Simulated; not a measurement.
```cif
data_structure
_symmetry_space_group_name_H-M 'P 1'
_symmetry_Int_Tables_number 1
_cell_length_a 3.8823
_cell_length_b 3.8823
_cell_length_c 14.0634
_cell_angle_alpha 90.000
_cell_angle_beta 90.000
_cell_angle_gamma 90.000
_cell_volume 211.96
loop_
_atom_site_label
_atom_site_type_symbol
_atom_site_fract_x
_atom_site_fract_y
_atom_site_fract_z
_atom_site_occupancy
La1 La 0.00000 0.00000 0.00000 1
La2 La 0.50000 0.50000 0.50000 1
I1 I 0.00000 0.00000 0.36750 1
I2 I 0.50000 0.50000 0.86750 1
I3 I 0.50000 0.50000 0.13250 1
I4 I 0.00000 0.00000 0.63250 1
```

Space group I4/mmm; computed without spin polarisation.

These are results of an electronic-structure code, DFT, PBEsol, PAW with the program's default frozen-core files, scalar-relativistic; relaxation of cell and atoms, not measurements.

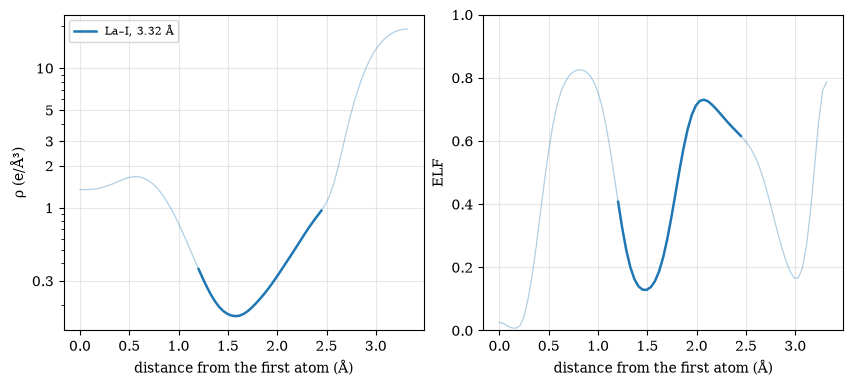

LaI$_{2}$. Valence electron density and electron localisation function along straight lines between neighbouring atoms. Thin, pale parts lie inside the atomic spheres.

The density is the valence pseudo-density of a PAW calculation; it isn't the true density close to the nuclei.

### What can be read from the curves?

La–I (3.32 Å): the density is about 0.17 e/Å³ at the midpoint; the ELF peaks at about 0.75 in the valence shell of I, 1.2 Å from its nucleus, and drops to about 0.15 between the two atoms; no shared electron pair shows on this line.

Time and hardware: the PBEsol relaxation behind this (3 atoms in its input) took 50 s (wall time) on 2 threads of AMD EPYC 9R45 (Zen 5), with a peak memory of 0.92 GiB. Launch command: `dft run input.yaml --threads 2 --pin off --max-ram 6144MiB --backend cpu --events-out ev --progress --plain --runs-dir out`. The host was shared with other jobs. The program was a development build.
